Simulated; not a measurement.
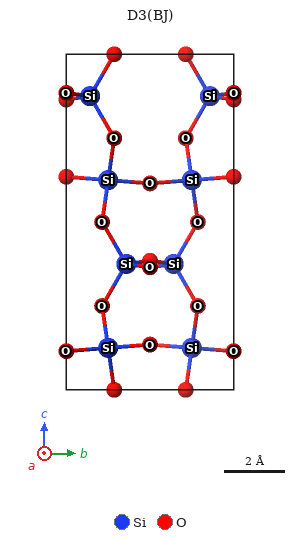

Solid SiO$_{2}$ (set up in I4_122), relaxed (cell and atoms) with several dispersion corrections. The picture shows the result with D3(BJ). The picture is a ball-and-stick view of the conventional cell (2 times the calculation's cell), seen along the a axis. Lengths and directions refer to the drawn axes.

Computed with an electronic-structure code: PBE, built-in PAW. Set-up: plane-wave cutoff 420 eV; k-point mesh 7 × 7 × 7; occupations fermi-dirac; smearing width 0.05 eV; no spin polarisation; cell and atoms relaxed; force threshold 0.01 eV/Å.

| dispersion correction | volume (Å³/atom) | a (Å) | c (Å) |
| --- | --- | --- | --- |
| D4 | ? | ? | ? |
| D3(BJ) | 14.869 | 5.624 | 11.282 |
| none | 15.203 | 5.680 | 11.310 |
| D3(BJ)-ATM | 14.897 | 5.629 | 11.284 |

### Estimate the missing row from the others, and compare with the calculation.

With D4 the volume is the smallest of the series, below D3(BJ) (14.869). The calculation gives 14.839 Å³/atom (a = 5.617 Å, c = 11.287 Å). In order of volume: D4 < D3(BJ) < D3(BJ)-ATM < none; the spread is 2.5 %.

Whether another phase lies lower wasn't checked.

Time and hardware: 4 timed runs behind this (inputs of 12 atoms) took 27 to 63 s of wall time each, on 4 threads of Arm Neoverse V2. Of these: PBE cell relaxation, 27 s; PBE+D3(BJ) cell relaxation, 55 s; PBE+D4 cell relaxation, 57 s. Each time covers all that its run computed. The hosts were shared with other jobs. The program was a development build.
